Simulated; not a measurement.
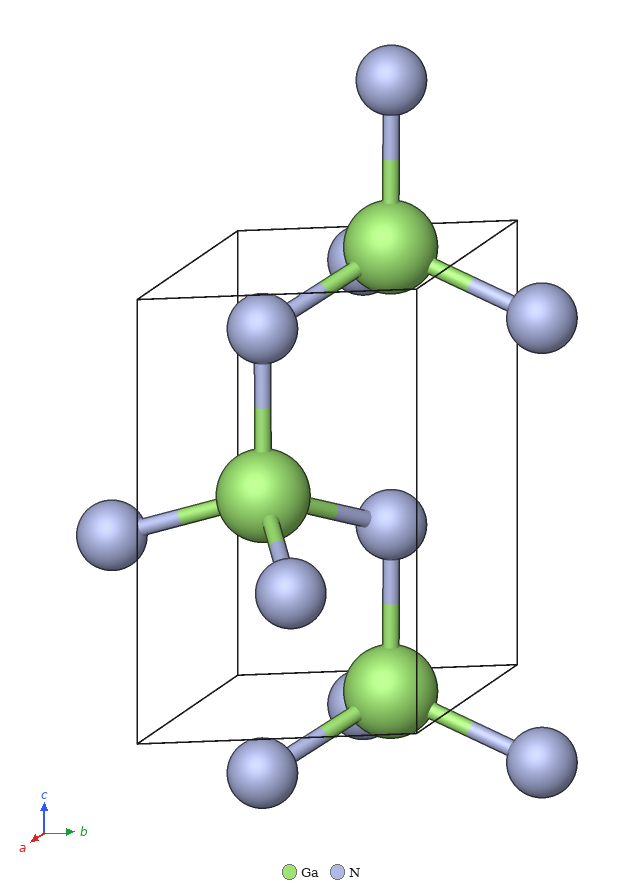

A ball-and-stick picture of a crystal structure, seen slightly off an axis. The lines enclose the unit cell; boundary atoms appear with their images. Some atoms of the next cells are drawn as well.

GaN, a = 3.12 Å, b = 3.18 Å, c = 5.20 Å, α = 90.00°, β = 90.00°, γ = 119.38°.

The calculation used DFT r2SCAN, scalar-relativistic, plane waves, PAW, with an energy cutoff of 500 eV, 12×12×6 k-mesh, Gaussian smearing of 0.02 eV, no spin polarisation.

### What is the band gap, if any?

A semiconductor at this level, with a gap of 2.30 eV.

### Give the pressure and its sign.

The computed pressure is 2.1 GPa (compressed: it would expand). The stress isn't hydrostatic: its largest component is 6.4 GPa in size.

The structure was taken from a structure listed in the Materials Project. Later steps of the study changed the cell or its atoms. The program was used for an electronic-structure calculation on it.

Time and hardware: the run behind this (4 atoms in its input, 2 SCF iterations) took 51 s of wall time on one thread of Intel Xeon Platinum 8375C (Ice Lake), with a peak memory of 0.76 GiB. The host was shared, so the time is rough. The program was a development build.
